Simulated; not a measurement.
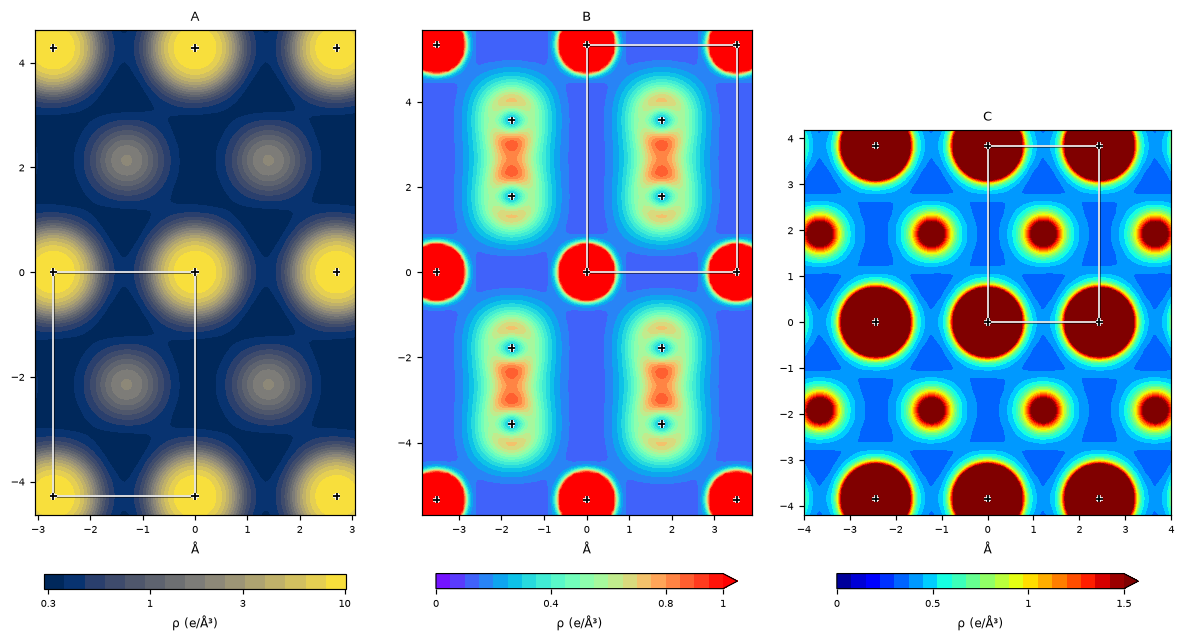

The valence pseudo-density of 3 systems, each on a plane through atoms (crosses mark nuclei in the plane).

These are results of Kohn-Sham DFT of a periodic cell, PBEsol, built-in PAW, not measurements.

System 1: Fe, the (100) plane of the conventional cell. Space group P6₃/mmc; a cell that goes back to a database of computed crystals (as listed there, or changed since), not necessarily the ambient phase; the program warned that no starting moments were given; spin-polarised, but the moments vanished.

```xyz
2
Lattice="2.4342 0.0000 0.0000 -1.2171 2.1080 0.0000 0.0000 0.0000 3.8419" Properties=species:S:1:pos:R:3 pbc="T T T"
Fe    1.2171    0.7027    2.8815
Fe    0.0000    1.4054    0.9605
```

System 2: Ru, the (001) plane of the standardised cell. Space group P-1; changed on purpose from its base cell (atoms moved at random by about 0.05 A); not relaxed (largest force 0.3 eV/Å); computed pressure about −6 GPa in this cell.

```
CELL_PARAMETERS angstrom
2.70580 0.00000 0.00000
0.00000 0.00000 -4.28190
-1.35290 2.34329 0.00000
ATOMIC_POSITIONS crystal
Ru 0.17539 0.24924 0.33171
Ru 0.82461 0.75076 0.66829
```

System 3: MgB$_{2}$, the (110) plane of the conventional cell. Space group P6/mmm; computed pressure about −3 GPa in this cell.

```xyz
3
Lattice="3.0850 0.0000 0.0000 -1.5425 2.6717 0.0000 0.0000 0.0000 3.5230" Properties=species:S:1:pos:R:3 pbc="T T T"
Mg    0.0000    0.0000    0.0000
B     1.5425    0.8906    1.7615
B     0.0000    1.7811    1.7615
```

Q: Which map belongs to which system?

A: Panel A is system 2, Ru: the plane holds Ru. Panel B is system 3, MgB$_{2}$: the plane holds Mg and B. B–B (1.78 Å): the density is about 0.82 e/Å³ at the midpoint. Panel C is system 1, Fe: the plane holds Fe. Fe–Fe (2.43 Å): the density is about 0.4 e/Å³ at the midpoint.

Wall time of the runs: PBEsol band structure (3 atoms), 2 s on 2 threads; PBEsol single point (2 runs, 2 atoms), 1.8 to 27 s each on 1 to 2 threads. They ran on Arm Neoverse V1 or Intel Xeon at 2.3 GHz. Launch command of the longest: `dft run input.yaml --threads 1 --pin off --max-ram 3584MiB --backend cpu --events-out ev --progress --plain --runs-dir out`. The times give a sense of scale, and aren't a controlled comparison. The hosts were shared with other jobs. The program was a development build.
